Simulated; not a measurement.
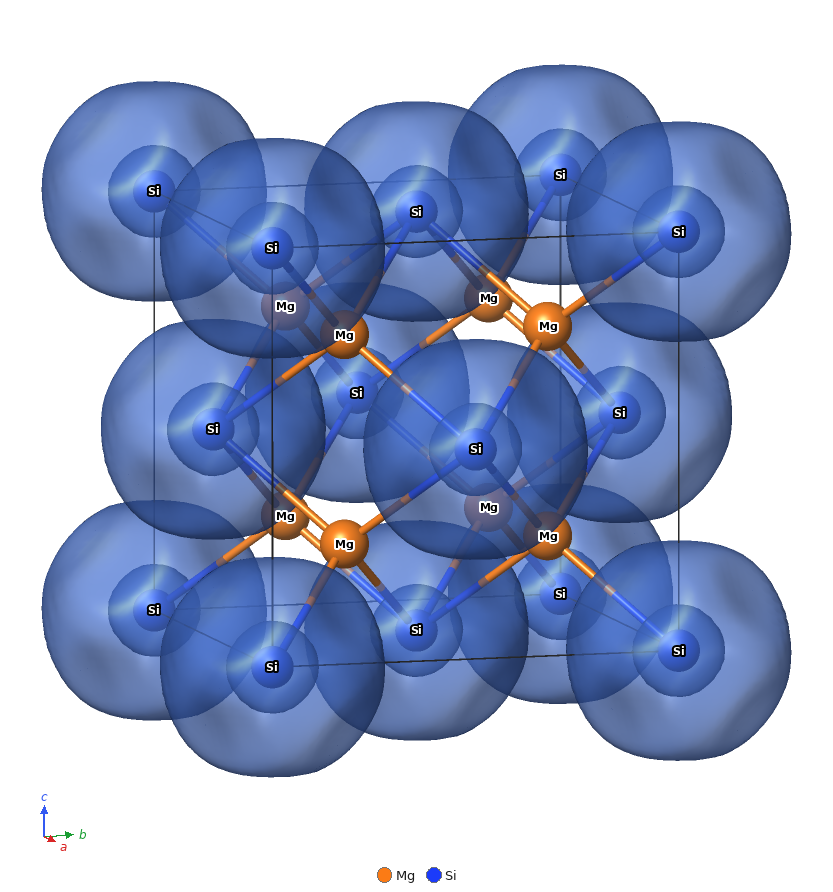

Figure. Mg2Si. Isosurface of the electron localisation function at 0.6 (blue), seen slightly off an axis. Only the valence region is drawn (cores and ρ < 0.01 e/Å³ removed). Sticks mark near contacts.

Space group Fm-3m.

Theory: DFT PBE+D3(BJ), scalar-relativistic, plane waves, PAW.

```xyz
12
Lattice="6.2737 0.0000 0.0000 0.0000 6.2737 0.0000 0.0000 0.0000 6.2737" Properties=species:S:1:pos:R:3 pbc="T T T"
Mg    1.5684    1.5684    1.5684
Mg    4.7052    4.7052    1.5684
Mg    4.7052    1.5684    4.7052
Mg    1.5684    4.7052    4.7052
Mg    4.7052    1.5684    1.5684
Mg    1.5684    4.7052    1.5684
Mg    1.5684    1.5684    4.7052
Mg    4.7052    4.7052    4.7052
Si    0.0000    0.0000    0.0000
Si    3.1368    3.1368    0.0000
Si    3.1368    0.0000    3.1368
Si    0.0000    3.1368    3.1368
```

### Identify the bonds, lone pairs and shells in this picture.

The ELF exceeds this value in four regions wrapped around Si (the valence shell of each), counted in one cell of 12 atoms. Regions shared between cells count once. Profiles from the grid: Mg–Si (2.72 Å): the ELF peaks at about 0.85 in the valence shell of Si, 1.1 Å from its nucleus, and is about 0.80 at the midpoint.

Time and hardware: a run of the PBE+D3(BJ) cell relaxation behind this (3 atoms in its input) needed 4.3 s of wall time on 4 threads of Arm Neoverse V1, with a peak memory of 0.38 GiB. Command: `dft run input.yaml --threads 4 --pin off --max-ram 12288MiB --backend cpu --events-out ev --progress --plain --runs-dir out`. The host was shared, so the time is rough. The program was a development build.
